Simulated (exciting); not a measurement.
**GeSe: 7 runs along one coordinate**

System: GeSe (Fm-3m, 2 atoms in the cell).
Method: Kohn-Sham DFT of a periodic cell, PBE, all-electron LAPW+lo, shipped species files, no spin polarisation (exciting sodium).

The 7 runs differ only in the geometry, by an even scaling of the cell at fixed fractional positions. The structure derives from a Materials Project entry.

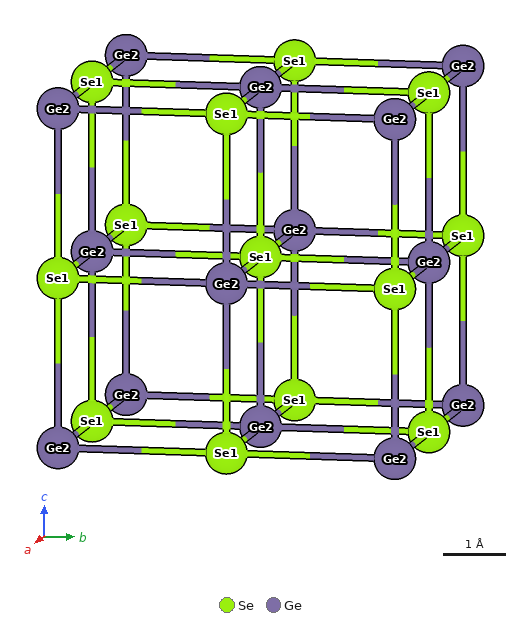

Figure 1. The structure of run 4 (ball-and-stick view of the cell 4 times as large as that of the calculation, set on its symmetry axes, seen slightly off an axis; atoms are numbered from 1 in the order of the input).

### Input of run 4
```
<input>
  <title>GeSe</title>
  <structure speciespath="./" tshift="false">
    <crystal scale="1">
      <basevect>0.000000000000 5.307208242032 5.307208242032</basevect>
      <basevect>5.307208242032 0.000000000000 5.307208242032</basevect>
      <basevect>5.307208242032 5.307208242032 0.000000000000</basevect>
    </crystal>
    <species speciesfile="Se.xml" rmt="2">
      <atom coord="0.500000000000 0.500000000000 0.500000000000"/>
    </species>
    <species speciesfile="Ge.xml" rmt="2">
      <atom coord="0.000000000000 0.000000000000 0.000000000000"/>
    </species>
  </structure>
  <groundstate do="fromscratch" ngridk="8 8 8" rgkmax="9" gmaxvr="14" lmaxapw="10" lmaxmat="10" lmaxvr="8" xctype="GGA_PBE" stype="Fermi Dirac" swidth="0.00183747" nempty="10" ValenceRelativity="iora*" epsengy="1e-05" epspot="1e-05" maxscl="60" tforce="true" outputlevel="normal"/>
  <properties>
    <chargedensityplot>
      <plot3d>
        <box grid="20 20 20">
          <origin coord="0 0 0"/>
          <point coord="1 0 0"/>
          <point coord="0 1 0"/>
          <point coord="0 0 1"/>
        </box>
      </plot3d>
    </chargedensityplot>
    <elfplot>
      <plot3d>
        <box grid="20 20 20">
          <origin coord="0 0 0"/>
          <point coord="1 0 0"/>
          <point coord="0 1 0"/>
          <point coord="0 0 1"/>
        </box>
      </plot3d>
    </elfplot>
    <exccplot>
      <plot3d>
        <box grid="20 20 20">
          <origin coord="0 0 0"/>
          <point coord="1 0 0"/>
          <point coord="0 1 0"/>
          <point coord="0 0 1"/>
        </box>
      </plot3d>
    </exccplot>
  </properties>
</input>
```

Command:
```bash
OMP_NUM_THREADS=1 exciting_smp
```

Run 5 has the same physical settings and fractional positions; its lattice vectors (Å) are:
```
   0.000000    2.827053    2.827053
   2.827053    0.000000    2.827053
   2.827053    2.827053    0.000000
```

### Results, with one run withheld

| run | volume per atom (Å³) | free energy per atom, from the lowest run given (meV) | gap on the mesh (eV) |
| --- | --- | --- | --- |
| 1 | 20.822 | 30.60 | 0.35 |
| 2 | 21.265 | 16.56 | 0.28 |
| 3 | 21.708 | 7.05 | 0.20 |
| 4 | 22.151 | 1.58 | 0.13 |
| 5 | 22.594 | ? | ? |
| 6 | 23.037 | 0.00 | 0.01 |
| 7 | 23.481 | 4.25 | 0.05 |

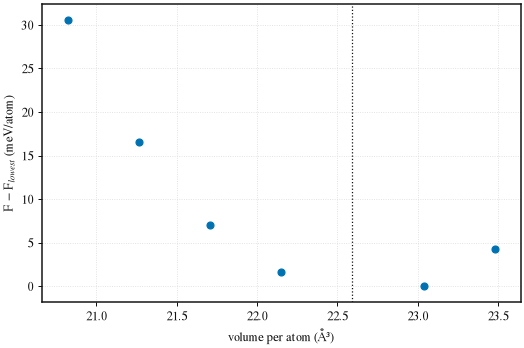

Figure 2. Free energy per atom of the runs given; the dotted line marks run 5.

Fit the runs given and predict run 5.

A cubic polynomial in V^(−2/3) (the Birch–Murnaghan form), fitted to the 6 runs given, misses them by at most 0.21 meV per atom. With x = V^(−2/3) − 0.12719 Å⁻², it reads F = 2.3964 + 2789.9 x + 5.9353e+05 x² − 6.5279e+05 x³ (meV per atom). At run 5 it gives −0.83 meV per atom, and the run itself gives −0.78. The fit has its minimum at 22.669 Å³ per atom, where V d²F/dV² gives 58.6 GPa: the bulk modulus at this level, since symmetry fixes the shape and the positions. The gap on the mesh lies between 0.01 eV (run 6) and 0.35 eV (run 1); run 5 has 0.07 eV. These are gaps of this functional on this mesh, which can miss the band edges; they aren't the measured gap.

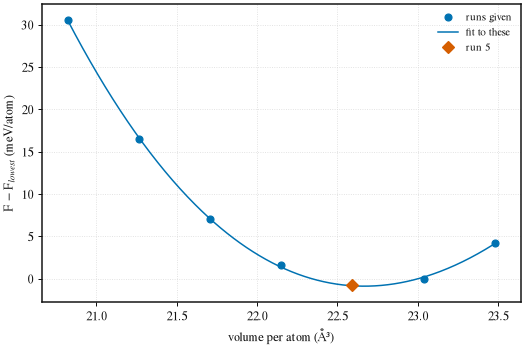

Figure 3. The fit and the withheld run.

### Some lines of the output (run 5)
```
[...]
 Absolute change in total energy   (target) :  0.668434E-03  ( 0.100000E-04)
 Total energy                               :     -4529.34873324
 Fermi energy                               :         0.23154721
 DOS at Fermi energy (states/Ha/cell)       :         3.79400388
 Absolute change in total energy   (target) :  0.156535E-03  ( 0.100000E-04)
 Total energy                               :     -4529.34872474
 Fermi energy                               :         0.23154722
 DOS at Fermi energy (states/Ha/cell)       :         3.79400365
 Absolute change in total energy   (target) :  0.850311E-05  ( 0.100000E-04)
 Total energy                               :     -4529.34872688
 DOS at Fermi energy (states/Ha/cell)       :         3.79400378
 Absolute change in total energy   (target) :  0.214128E-05  ( 0.100000E-04)
 Total energy                               :     -4529.34872645
 DOS at Fermi energy (states/Ha/cell)       :         3.79400375
```

Wall times with 2 atoms in the input: PBE equation of state (6 runs), 2.1 to 2.5 min each; PBE single point, 2.9 min. They ran on one thread of Arm Neoverse V1. This isn't a like-for-like benchmark. The hosts were shared with other jobs, which can slow a run.
